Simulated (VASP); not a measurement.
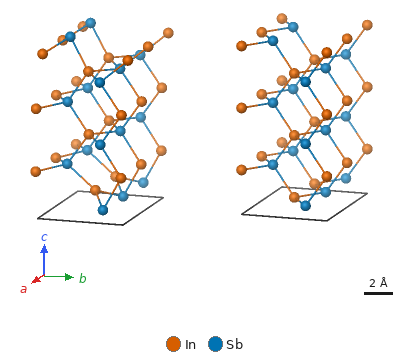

Two geometries of a slab of composition InSb, drawn at one scale. One is the start of a relaxation, the other its converged end. Style: ball-and-stick. Shown: the 2 × 1 repeat of the cell, outlined in the plane, without the vacuum, slightly off an axis.

Level of theory: VASP 6.6.1, Kohn-Sham DFT of a periodic cell, PBEsol, VASP PAW PBE potentials, recommended. Set-up: plane-wave cutoff 520 eV; k-point mesh 6 × 4 × 1; occupations gaussian; smearing width 0.03 eV; no spin polarisation.

Question: Which one is relaxed?

Answer: The left one is the relaxed one. The run lets the atoms move in a fixed cell. Over 18 geometry steps the energy falls by 1.215 eV per cell of the calculation. Largest force component: 0.9 eV/Å at the start, 0.019 eV/Å at the end. The largest moves relative to the layer's centre, 0.68 Å, are those of In atoms. By element the largest moves are In 0.68 Å, Sb 0.33 Å. The lattice vectors keep their values. Some distances before and after: In–Sb 2.824 → 2.847 Å, In–Sb 2.824 → 2.802 Å. Bond angles that change, for instance: In–Sb–In 109.5° → 87.9°, Sb–In–Sb 109.5° → 124.6°, In–Sb–In 109.5° → 94.5°.

The PBEsol relaxation behind this (12 atoms in its input) took 34 min of wall time on 4 MPI ranks of Intel Xeon 6975P-C (Granite Rapids). Launch command: `mpirun -np 4 vasp_std > vasp.out`. The host was shared with other jobs.
